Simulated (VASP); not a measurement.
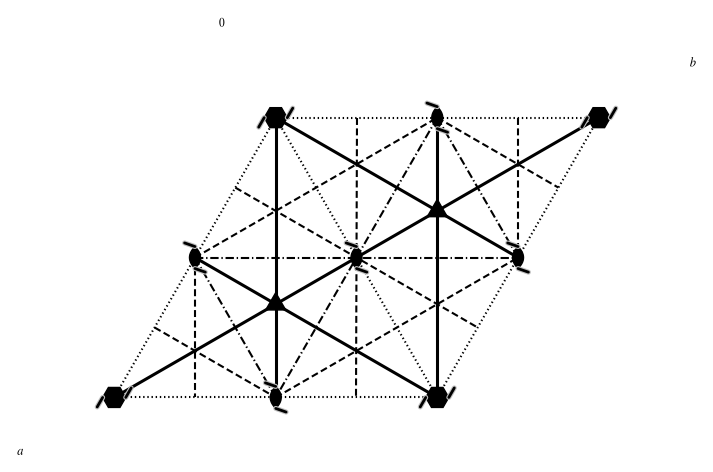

Symmetry elements of a space group, projected down c, computed from the operations of a computed or model structure of composition GaP.

Symbols follow the International Tables: origin at the upper left, the third axis towards the viewer; heavy, dashed, dotted, dash-dotted and dash-dot-dot lines are mirror, in-plane glide, out-of-plane glide, diagonal (n; with arrows d) and double (e) glide planes seen edge on; arrows at the rim are 2 (full head) and 2₁ (half head) axes in the plane; the corner sign is a plane parallel to the page; fractions are heights. Handed screw axes carry their printed symbol instead of tails.

Identify the space group.

P6_3mc (No. 186); primitive hexagonal, point group 6mm, 12 general positions a cell.

List the elements shown.

6₃ axes along c at (0, 0); 3 axes along c at (1/3, 2/3), (2/3, 1/3); 2₁ axes along c at (0, 1/2), (1/2, 0), (1/2, 1/2); mirror planes holding c and [1 2 0] or [2 1 0] or [−1 1 0]; in-plane glide planes holding c and [1 2 0] or [2 1 0] or [−1 1 0]; c glide planes normal to a*, at x = 0; n glide planes normal to a*, at x = 1/2; c glide planes normal to b*, at y = 0; n glide planes normal to b*, at y = 1/2; c glide planes holding c and [1 1 0]; diagonal glide planes holding c and [1 1 0]. Heights repeat every half period; positions are (a, b) fractions, modulo 1.

The PBE cell relaxation behind this (4 atoms in its input) needed 12 min (wall time) on one MPI rank of Intel Xeon Platinum 8488C (Sapphire Rapids). Launch command: `mpirun -np 1 vasp_std > vasp.out`. The host was shared with other jobs.
